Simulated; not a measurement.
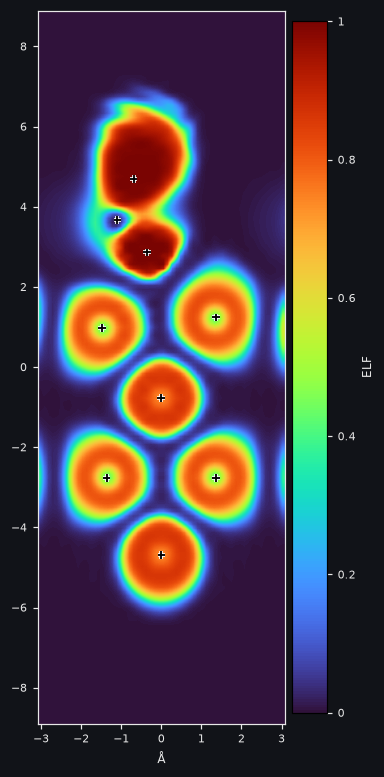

The ELF on a plane through atoms (crosses mark nuclei in the plane).

These are results of DFT PBE+D3(BJ), scalar-relativistic, plane waves, PAW, not measurements.

Candidates:
A. Ca₈H₂CF₁₈ (slab), a = 7.73 Å, b = 5.47 Å, c = 25.61 Å, α = 90.00°, β = 90.00°, γ = 90.00°. Relaxed with some atoms or directions held in place (force components of up to 1.4 eV/Å remain).
B. CaF₂ (slab), a = 7.73 Å, b = 5.47 Å, c = 21.80 Å, α = 90.00°, β = 90.00°, γ = 90.00°. Relaxed with some atoms or directions held in place (force components of up to 1.3 eV/Å remain).

Q: Which candidate gave the map?

A: Candidate A: Ca₈H₂CF₁₈ on the (100) plane of the calculation cell, a cut from vacuum to vacuum, which holds Ca, F, C and H. C–H (1.10 Å): the ELF climbs to about 1 towards the hydrogen, as it does in any bond to H: an ordinary covalent bond to hydrogen. Ca–F (2.29 Å): the ELF is about 0.05 at the midpoint (a closed-shell, largely ionic contact).

Timing: of two timed runs behind this (PBE+D3(BJ) relaxation; inputs of 24 to 29 atoms), the shorter took 1.8 min of wall time and the longer 12 min, on 4 threads of AMD EPYC (Zen 3) or Arm Neoverse V2. The hosts were shared, so the times are rough. The program was a development build.
